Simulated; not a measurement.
Given this structure:

```
CELL_PARAMETERS angstrom
10.45953 0.00000 0.00000
0.00000 3.65683 0.00000
0.00000 0.00000 4.30804
ATOMIC_POSITIONS crystal
Ge 0.12100 0.25000 0.10600
Ge 0.87900 0.75000 0.89400
Ge 0.37900 0.75000 0.60600
Ge 0.62100 0.25000 0.39400
S 0.85200 0.25000 0.50300
S 0.14800 0.75000 0.49700
S 0.64800 0.75000 0.00300
S 0.35200 0.25000 0.99700
```

### Describe what this structure looks like.

The structure is one of GeS. It is primitive orthorhombic, space group Pnma (No. 62). With Z = 4, the cell contains 4 Ge, 4 S. About every Ge there are three S in a trigonal pyramidal arrangement at 2.46 to 2.50 Å. The coordination shell of S holds three Ge in a trigonal pyramidal arrangement at 2.46 to 2.50 Å. The contacts within bonding distance build GeS layers parallel to (100).

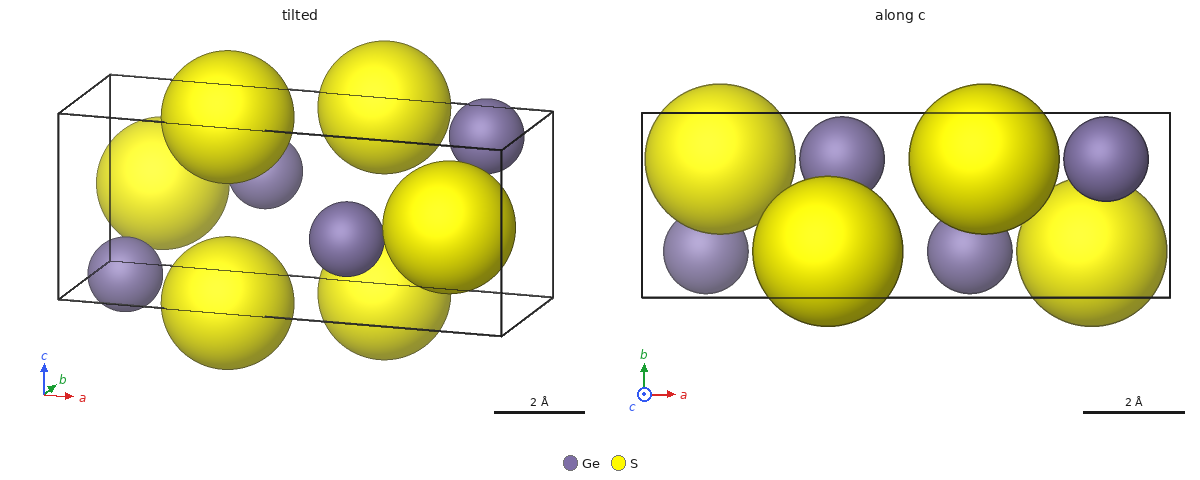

Figure: space-filling view slightly off an axis and along the c axis. Atoms at the boundary of the conventional unit cell (the box) are drawn once for each face, edge or corner they touch. Colours: germanium purple, sulfur yellow.

Where the cell comes from: a structure as deposited in the Crystallography Open Database, scaled to 100.6 % of the listed volume. No relaxation was applied. It went into a calculation with the program.

Run time: the run behind this (8 atoms in its input) took 1.7 min on one thread (processor not recorded). The program was a development build.
